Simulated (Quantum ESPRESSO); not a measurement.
# Run report: SnO, band-structure run (part 1 of 2)

- system: SnO (P4/nmm, 4 atoms in the cell)
- method: Kohn-Sham DFT of a periodic cell, r2SCAN, SG15 PBE 1.2, no spin polarisation (Quantum ESPRESSO 7.5)

The structure derives from a Materials Project entry.

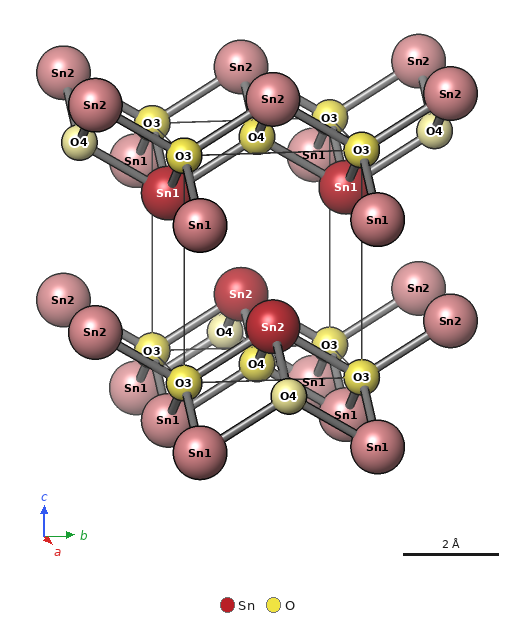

*The input geometry (ball-and-stick view of the cell of the calculation, seen slightly off an axis; neighbours outside the cell are drawn fainter; atoms are numbered from 1 in the order of the input). An atom can appear more than once, as a periodic image.*

Near neighbours in the periodic cell (some may lie outside the picture): Sn has 4 O at 2.23 Å; O has 4 Sn at 2.23 Å.

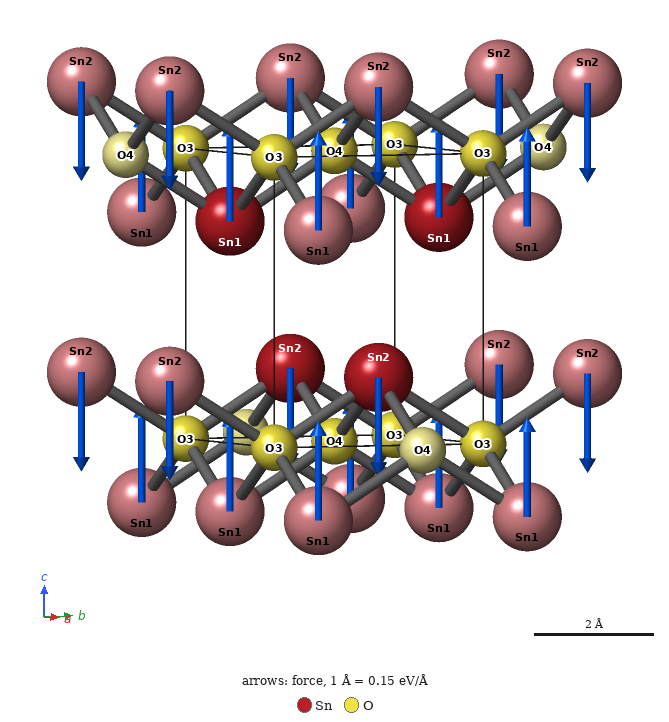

*Forces on the atoms as blue arrows (ball-and-stick view of the cell of the calculation, seen at an oblique angle; neighbours outside the cell are drawn fainter; atoms are numbered from 1 in the order of the input).*

The largest act on Sn1, Sn2 (0.25 eV/Å). The geometry is not a stationary point of this energy.

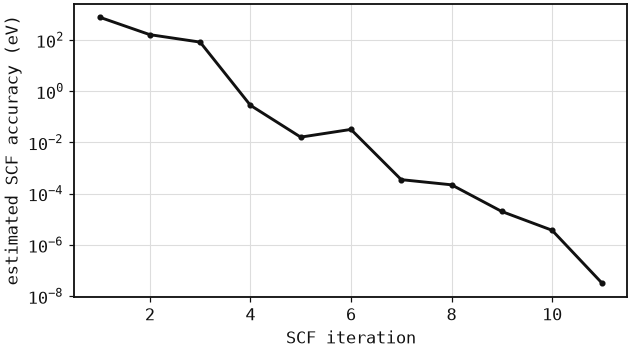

*Convergence of the self-consistent field: estimated SCF accuracy against the iteration.*

The field takes 11 iterations in all.

These pictures come from the run below.

**Input file**
```
&CONTROL
  calculation = 'scf'
  prefix = 'pwscf'
  outdir = './tmp'
  pseudo_dir = './pseudo'
  tprnfor = .true.
  tstress = .true.
  disk_io = 'low'
/
&SYSTEM
  ibrav = 0
  celldm(1) = 8
  nat = 4
  ntyp = 2
  ecutwfc = 88
  nbnd = 28
  input_dft = 'r2scan'
  occupations = 'smearing'
  smearing = 'fd'
  degauss = 0.00367493
  nosym = .true.
/
&ELECTRONS
  conv_thr = 1d-08
  electron_maxstep = 120
  mixing_beta = 0.5
/
ATOMIC_SPECIES
Sn   118.7100 Sn_ONCV_PBE-1.2.upf
O     15.9990 O_ONCV_PBE-1.2.upf
CELL_PARAMETERS alat
  0.9008549360743   0.0000000000000   0.0000000000000
  0.0000000000000   0.9008549360743   0.0000000000000
  0.0000000000000   0.0000000000000   1.1543659664739
ATOMIC_POSITIONS crystal
Sn     0.5000000000    0.0000000000    0.7646261400
Sn     0.0000000000    0.5000000000    0.2353738600
O      0.0000000000    0.0000000000    0.0000000000
O      0.5000000000    0.5000000000    0.0000000000
K_POINTS automatic
5 5 4 0 0 0
```

**File bands.in**
```
&CONTROL
  calculation = 'bands'
  prefix = 'pwscf'
  outdir = './tmp'
  pseudo_dir = './pseudo'
  disk_io = 'low'
  verbosity = 'high'
/
&SYSTEM
  ibrav = 0
  celldm(1) = 8
  nat = 4
  ntyp = 2
  ecutwfc = 88
  nbnd = 28
  input_dft = 'r2scan'
  occupations = 'smearing'
  smearing = 'fd'
  degauss = 0.00367493
  nosym = .true.
/
&ELECTRONS
  conv_thr = 1d-08
  electron_maxstep = 120
  mixing_beta = 0.5
  diago_full_acc = .true.
  startingwfc = 'random'
/
ATOMIC_SPECIES
Sn   118.7100 Sn_ONCV_PBE-1.2.upf
O     15.9990 O_ONCV_PBE-1.2.upf
CELL_PARAMETERS alat
  0.9008549360743   0.0000000000000   0.0000000000000
  0.0000000000000   0.9008549360743   0.0000000000000
  0.0000000000000   0.0000000000000   1.1543659664739
ATOMIC_POSITIONS crystal
Sn     0.5000000000    0.0000000000    0.7646261400
Sn     0.0000000000    0.5000000000    0.2353738600
O      0.0000000000    0.0000000000    0.0000000000
O      0.5000000000    0.5000000000    0.0000000000
K_POINTS crystal
60
 0.0000000000  0.0000000000  0.0000000000 1
 0.0000000000  0.0833333333  0.0000000000 1
 0.0000000000  0.1666666667  0.0000000000 1
 0.0000000000  0.2500000000  0.0000000000 1
 0.0000000000  0.3333333333  0.0000000000 1
 0.0000000000  0.4166666667  0.0000000000 1
 0.0000000000  0.5000000000  0.0000000000 1
 0.0833333333  0.5000000000  0.0000000000 1
 0.1666666667  0.5000000000  0.0000000000 1
 0.2500000000  0.5000000000  0.0000000000 1
 0.3333333333  0.5000000000  0.0000000000 1
 0.4166666667  0.5000000000  0.0000000000 1
 0.5000000000  0.5000000000  0.0000000000 1
 0.4375000000  0.4375000000  0.0000000000 1
 0.3750000000  0.3750000000  0.0000000000 1
 0.3125000000  0.3125000000  0.0000000000 1
 0.2500000000  0.2500000000  0.0000000000 1
 0.1875000000  0.1875000000  0.0000000000 1
 0.1250000000  0.1250000000  0.0000000000 1
 0.0625000000  0.0625000000  0.0000000000 1
 0.0000000000  0.0000000000  0.0000000000 1
 0.0000000000  0.0000000000  0.1250000000 1
 0.0000000000  0.0000000000  0.2500000000 1
 0.0000000000  0.0000000000  0.3750000000 1
 0.0000000000  0.0000000000  0.5000000000 1
 0.0000000000  0.0833333333  0.5000000000 1
 0.0000000000  0.1666666667  0.5000000000 1
 0.0000000000  0.2500000000  0.5000000000 1
 0.0000000000  0.3333333333  0.5000000000 1
 0.0000000000  0.4166666667  0.5000000000 1
 0.0000000000  0.5000000000  0.5000000000 1
 0.0714285714  0.5000000000  0.5000000000 1
 0.1428571429  0.5000000000  0.5000000000 1
 0.2142857143  0.5000000000  0.5000000000 1
 0.2857142857  0.5000000000  0.5000000000 1
 0.3571428571  0.5000000000  0.5000000000 1
 0.4285714286  0.5000000000  0.5000000000 1
 0.5000000000  0.5000000000  0.5000000000 1
 0.4500000000  0.4500000000  0.5000000000 1
 0.4000000000  0.4000000000  0.5000000000 1
 0.3500000000  0.3500000000  0.5000000000 1
 0.3000000000  0.3000000000  0.5000000000 1
 0.2500000000  0.2500000000  0.5000000000 1
 0.2000000000  0.2000000000  0.5000000000 1
 0.1500000000  0.1500000000  0.5000000000 1
 0.1000000000  0.1000000000  0.5000000000 1
 0.0500000000  0.0500000000  0.5000000000 1
 0.0000000000  0.0000000000  0.5000000000 1
 0.0000000000  0.5000000000  0.0000000000 1
 0.0000000000  0.5000000000  0.1000000000 1
 0.0000000000  0.5000000000  0.2000000000 1
 0.0000000000  0.5000000000  0.3000000000 1
 0.0000000000  0.5000000000  0.4000000000 1
 0.0000000000  0.5000000000  0.5000000000 1
 0.5000000000  0.5000000000  0.0000000000 1
 0.5000000000  0.5000000000  0.1000000000 1
 0.5000000000  0.5000000000  0.2000000000 1
 0.5000000000  0.5000000000  0.3000000000 1
 0.5000000000  0.5000000000  0.4000000000 1
 0.5000000000  0.5000000000  0.5000000000 1
```

Launch command:
```bash
OMP_NUM_THREADS=1 mpirun -n 2 pw.x -nk 2 -in pw.in > pw.out
OMP_NUM_THREADS=1 mpirun -n 2 pw.x -nk 2 -in bands.in > bands.out
```

**Log**
```
This program is part of the open-source Quantum ESPRESSO suite
     for quantum simulation of materials; please cite
         "P. Giannozzi et al., J. Phys.:Condens. Matter 21 395502 (2009);
         "P. Giannozzi et al., J. Phys.:Condens. Matter 29 465901 (2017);
         "P. Giannozzi et al., J. Chem. Phys. 152 154105 (2020);
          URL
     in publications or presentations arising from this work. More details at

     IMPORTANT: XC functional enforced from input :
     Exchange-correlation= R2SCAN
                           (   0   0   0   0   0 497 498)
     Any further DFT definition will be discarded
     Please, verify this is what you really want

     K-points division:     npool     =       2
     Subspace diagonalization in iterative solution of the eigenvalue problem:
     a serial algorithm will be used

     G-vector sticks info
     --------------------
     sticks:   dense  smooth     PW     G-vecs:    dense   smooth      PW
     Sum        1457    1457    421                53479    53479    8105

     Using Slab Decomposition

     bravais-lattice index     =            0
     lattice parameter (alat)  =       8.0000  a.u.
     unit-cell volume          =     479.6486 (a.u.)^3
     number of atoms/cell      =            4
     number of atomic types    =            2
     number of electrons       =        40.00
     number of Kohn-Sham states=           28
     kinetic-energy cutoff     =      88.0000  Ry
     charge density cutoff     =     352.0000  Ry
     scf convergence threshold =      1.0E-08
     mixing beta               =       0.5000
     number of iterations used =            8  plain     mixing
     Exchange-correlation= R2SCAN
                           (   0   0   0   0   0 497 498)

     celldm(1)=   8.000000  celldm(2)=   0.000000  celldm(3)=   0.000000
     celldm(4)=   0.000000  celldm(5)=   0.000000  celldm(6)=   0.000000

     crystal axes: (cart. coord. in units of alat)
               a(1) = (   0.900855   0.000000   0.000000 )
               a(2) = (   0.000000   0.900855   0.000000 )
               a(3) = (   0.000000   0.000000   1.154366 )

     reciprocal axes: (cart. coord. in units 2 pi/alat)
               b(1) = (  1.110057  0.000000  0.000000 )
               b(2) = (  0.000000  1.110057  0.000000 )
               b(3) = (  0.000000  0.000000  0.866276 )

     PseudoPot. # 1 for Sn read from file:
     Sn_ONCV_PBE-1.2.upf
     Pseudo is Norm-conserving, Zval = 14.0
     Generated using ONCVPSP code by D. R. Hamann
     Using radial grid of  602 points,  6 beta functions with:
                l(1) =   0
                l(2) =   0
                l(3) =   1
                l(4) =   1
                l(5) =   2
                l(6) =   2

     PseudoPot. # 2 for O  read from file:
     O_ONCV_PBE-1.2.upf
     Pseudo is Norm-conserving, Zval =  6.0
     Generated using ONCVPSP code by D. R. Hamann
     Using radial grid of  602 points,  4 beta functions with:
                l(1) =   0
                l(2) =   0
                l(3) =   1
                l(4) =   1

     atomic species   valence    mass     pseudopotential
     Sn               14.00   118.71000     Sn( 1.00)
     O                 6.00    15.99900     O ( 1.00)

     No symmetry found

   Cartesian axes

     site n.     atom                  positions (alat units)
         1        Sn     tau(   1) = (   0.4504275   0.0000000   0.8826584  )
         2        Sn     tau(   2) = (   0.0000000   0.4504275   0.2717076  )
         3        O      tau(   3) = (   0.0000000   0.0000000   0.0000000  )
         4        O      tau(   4) = (   0.4504275   0.4504275   0.0000000  )

     number of k points=    51  Fermi-Dirac smearing, width (Ry)=  0.0037
                       cart. coord. in units 2pi/alat
        k(    1) = (   0.0000000   0.0000000   0.0000000), wk =   0.0200000
        k(    2) = (   0.0000000   0.0000000   0.2165691), wk =   0.0400000
        k(    3) = (   0.0000000   0.0000000  -0.4331382), wk =   0.0200000
        k(    4) = (   0.0000000   0.2220113   0.0000000), wk =   0.0400000
        k(    5) = (   0.0000000   0.2220113   0.2165691), wk =   0.0400000
        k(    6) = (   0.0000000   0.2220113  -0.4331382), wk =   0.0400000
        k(    7) = (   0.0000000   0.2220113  -0.2165691), wk =   0.0400000
        k(    8) = (   0.0000000   0.4440227   0.0000000), wk =   0.0400000
        k(    9) = (   0.0000000   0.4440227   0.2165691), wk =   0.0400000
        k(   10) = (   0.0000000   0.4440227  -0.4331382), wk =   0.0400000
        k(   11) = (   0.0000000   0.4440227  -0.2165691), wk =   0.0400000
        k(   12) = (   0.2220113   0.0000000   0.0000000), wk =   0.0400000
        k(   13) = (   0.2220113   0.0000000   0.2165691), wk =   0.0400000
        k(   14) = (   0.2220113   0.0000000  -0.4331382), wk =   0.0400000
        k(   15) = (   0.2220113   0.0000000  -0.2165691), wk =   0.0400000
        k(   16) = (   0.2220113   0.2220113   0.0000000), wk =   0.0400000
        k(   17) = (   0.2220113   0.2220113   0.2165691), wk =   0.0400000
        k(   18) = (   0.2220113   0.2220113  -0.4331382), wk =   0.0400000
        k(   19) = (   0.2220113   0.2220113  -0.2165691), wk =   0.0400000
        k(   20) = (   0.2220113   0.4440227   0.0000000), wk =   0.0400000
        k(   21) = (   0.2220113   0.4440227   0.2165691), wk =   0.0400000
        k(   22) = (   0.2220113   0.4440227  -0.4331382), wk =   0.0400000
        k(   23) = (   0.2220113   0.4440227  -0.2165691), wk =   0.0400000
        k(   24) = (   0.2220113  -0.4440227   0.0000000), wk =   0.0400000
        k(   25) = (   0.2220113  -0.4440227   0.2165691), wk =   0.0400000
        k(   26) = (   0.2220113  -0.4440227  -0.4331382), wk =   0.0400000
        k(   27) = (   0.2220113  -0.4440227  -0.2165691), wk =   0.0400000
        k(   28) = (   0.2220113  -0.2220113   0.0000000), wk =   0.0400000
        k(   29) = (   0.2220113  -0.2220113   0.2165691), wk =   0.0400000
        k(   30) = (   0.2220113  -0.2220113  -0.4331382), wk =   0.0400000
        k(   31) = (   0.2220113  -0.2220113  -0.2165691), wk =   0.0400000
        k(   32) = (   0.4440227   0.0000000   0.0000000), wk =   0.0400000
        k(   33) = (   0.4440227   0.0000000   0.2165691), wk =   0.0400000
        k(   34) = (   0.4440227   0.0000000  -0.4331382), wk =   0.0400000
        k(   35) = (   0.4440227   0.0000000  -0.2165691), wk =   0.0400000
        k(   36) = (   0.4440227   0.2220113   0.0000000), wk =   0.0400000
        k(   37) = (   0.4440227   0.2220113   0.2165691), wk =   0.0400000
        k(   38) = (   0.4440227   0.2220113  -0.4331382), wk =   0.0400000
        k(   39) = (   0.4440227   0.2220113  -0.2165691), wk =   0.0400000
        k(   40) = (   0.4440227   0.4440227   0.0000000), wk =   0.0400000
        k(   41) = (   0.4440227   0.4440227   0.2165691), wk =   0.0400000
        k(   42) = (   0.4440227   0.4440227  -0.4331382), wk =   0.0400000
        k(   43) = (   0.4440227   0.4440227  -0.2165691), wk =   0.0400000
        k(   44) = (   0.4440227  -0.4440227   0.0000000), wk =   0.0400000
        k(   45) = (   0.4440227  -0.4440227   0.2165691), wk =   0.0400000
        k(   46) = (   0.4440227  -0.4440227  -0.4331382), wk =   0.0400000
        k(   47) = (   0.4440227  -0.4440227  -0.2165691), wk =   0.0400000
        k(   48) = (   0.4440227  -0.2220113   0.0000000), wk =   0.0400000
        k(   49) = (   0.4440227  -0.2220113   0.2165691), wk =   0.0400000
        k(   50) = (   0.4440227  -0.2220113  -0.4331382), wk =   0.0400000
        k(   51) = (   0.4440227  -0.2220113  -0.2165691), wk =   0.0400000

     Dense  grid:    53479 G-vectors     FFT dimensions: (  45,  45,  60)

     WARNING: libxc functional with ID  497 depends
      on external parameters: check the user_guide of
      QE if you need to modify them or to check their
      default values.

     WARNING: libxc functional with ID  498 depends
      on external parameters: check the user_guide of
      QE if you need to modify them or to check their
      default values.

     Initial potential from superposition of free atoms

     starting charge      39.8248, renormalised to      40.0000
     Starting wfcs are random

     Self-consistent Calculation

     iteration #  1     ecut=    88.00 Ry     beta= 0.50
     Davidson diagonalization with overlap
     ethr =  1.00E-02,  avg # of iterations =  9.3

     total energy              =    -303.32476960 Ry
     estimated scf accuracy    <      56.37059068 Ry

     iteration #  2     ecut=    88.00 Ry     beta= 0.50
     Davidson diagonalization with overlap
     ethr =  1.00E-02,  avg # of iterations =  1.1

     total energy              =    -303.59323774 Ry
     estimated scf accuracy    <      11.80273358 Ry

     iteration #  3     ecut=    88.00 Ry     beta= 0.50
     Davidson diagonalization with overlap
     ethr =  1.00E-02,  avg # of iterations =  1.1

     total energy              =    -303.67318356 Ry
     estimated scf accuracy    <       5.99219374 Ry

     iteration #  4     ecut=    88.00 Ry     beta= 0.50
     Davidson diagonalization with overlap
     ethr =  1.00E-02,  avg # of iterations =  1.0

     total energy              =    -303.82332468 Ry
     estimated scf accuracy    <       0.02084131 Ry

     iteration #  5     ecut=    88.00 Ry     beta= 0.50
     Davidson diagonalization with overlap
     ethr =  5.21E-05,  avg # of iterations =  2.5

     total energy              =    -303.82675383 Ry
     estimated scf accuracy    <       0.00117750 Ry

     iteration #  6     ecut=    88.00 Ry     beta= 0.50
     Davidson diagonalization with overlap
     ethr =  2.94E-06,  avg # of iterations =  3.9

     total energy              =    -303.82686034 Ry
     estimated scf accuracy    <       0.00231732 Ry

     iteration #  7     ecut=    88.00 Ry     beta= 0.50
     Davidson diagonalization with overlap
     ethr =  2.94E-06,  avg # of iterations =  1.0

     total energy              =    -303.82689324 Ry
     estimated scf accuracy    <       0.00002539 Ry

     iteration #  8     ecut=    88.00 Ry     beta= 0.50
     Davidson diagonalization with overlap
     ethr =  6.35E-08,  avg # of iterations =  1.9

     total energy              =    -303.82689406 Ry
     estimated scf accuracy    <       0.00001589 Ry

     iteration #  9     ecut=    88.00 Ry     beta= 0.50
     Davidson diagonalization with overlap
     ethr =  3.97E-08,  avg # of iterations =  1.0

     total energy              =    -303.82689440 Ry
     estimated scf accuracy    <       0.00000144 Ry

     iteration # 10     ecut=    88.00 Ry     beta= 0.50
     Davidson diagonalization with overlap
     ethr =  3.61E-09,  avg # of iterations =  1.0

     total energy              =    -303.82689442 Ry
     estimated scf accuracy    <       0.00000027 Ry

     iteration # 11     ecut=    88.00 Ry     beta= 0.50
     Davidson diagonalization with overlap
     ethr =  6.65E-10,  avg # of iterations =  1.5

     End of self-consistent calculation

          k = 0.0000 0.0000 0.0000 (  6727 PWs)   bands (ev):

   -11.1663 -10.5823 -10.4191 -10.4191 -10.4159 -10.3672 -10.3662 -10.3080
   -10.2768 -10.2768 -10.1740  -7.5553   3.0322   4.0164   4.6214   4.6214
     7.4554   7.7284   7.7284  10.8327  13.1937  15.5729  16.0324  16.0324
    16.9510  16.9510  18.2269  19.0967

          k = 0.0000 0.0000 0.2166 (  6644 PWs)   bands (ev):

   -11.1585 -10.5900 -10.4245 -10.4046 -10.4046 -10.3603 -10.3526 -10.3150
   -10.2931 -10.2931 -10.1639  -7.5550   2.0281   4.6769   4.6769   5.6419
     7.4272   7.7192   7.7192  10.1625  12.8182  14.8433  14.8433  15.3813
    18.4529  18.4529  18.5122  19.5481

          k = 0.0000 0.0000-0.4331 (  6636 PWs)   bands (ev):

   -11.1505 -10.5964 -10.4333 -10.3836 -10.3836 -10.3498 -10.3412 -10.3254
   -10.3158 -10.3158 -10.1526  -7.5548   1.5376   4.7342   4.7342   7.3994
     7.4428   7.7088   7.7088   8.6710  12.8355  14.2541  14.2541  14.7962
    19.3938  19.3938  19.5443  20.1286

          k = 0.0000 0.2220 0.0000 (  6699 PWs)   bands (ev):

   -11.1546 -10.8034 -10.4098 -10.4091 -10.3945 -10.3714 -10.3499 -10.3155
   -10.2858 -10.2834  -9.7591  -7.7352   2.9014   4.0237   4.8297   4.8836
     6.9328   7.3863   7.4551  10.6111  14.2289  14.2857  16.1619  16.2763
    16.4254  17.1455  18.6670  21.3613
```

The r2SCAN band structure behind this (4 atoms in its input) took 2.8 min of wall time on 2 MPI ranks of AMD EPYC 9R45 (Zen 5). The host was shared, so the time is rough.
